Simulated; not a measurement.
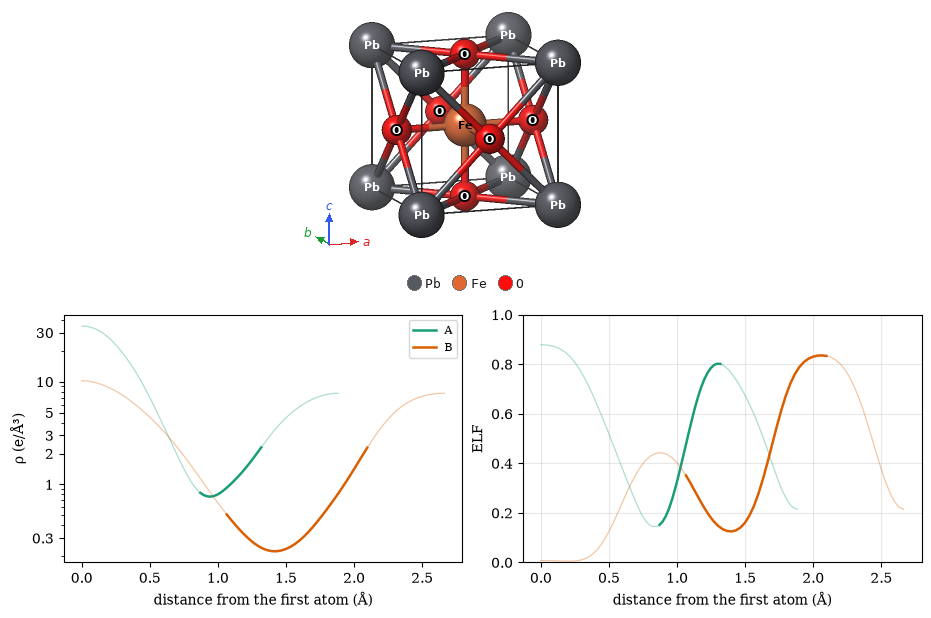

Figure. FePbO₃. Valence pseudo-density and ELF along straight lines between neighbouring atoms. Thin, pale parts lie inside the atomic spheres. The structure is drawn too.

Space group Pm-3m; a cell that goes back to a database of computed crystals (as listed there, or changed since), not necessarily the ambient phase; spin-polarised.

Theory: Kohn-Sham DFT of a periodic cell, LDA, built-in PAW.

In a PAW calculation such maps are meaningful between the atoms, not at the nuclei.

Which curve belongs to which contact (Fe–O and Pb–O)? The first atom named is at distance zero.

Curve A: Fe–O (1.88 Å): the density is about 0.76 e/Å³ at the midpoint; the ELF peaks at about 0.80 in the valence shell of O, 0.6 Å from its nucleus, and is about 0.20 at the midpoint; no localised pair shows between them. Curve B: Pb–O (2.66 Å): ρ is about 0.24 e/Å³ halfway; the ELF is about 0.15 at the midpoint: no localised pair shows between them.

The LDA cell relaxation behind this (5 atoms in its input) took 34 s (wall time) on 2 threads of Arm Neoverse V1, with a peak memory of 0.38 GiB. The host was shared, so the time is rough. The program was a development build.
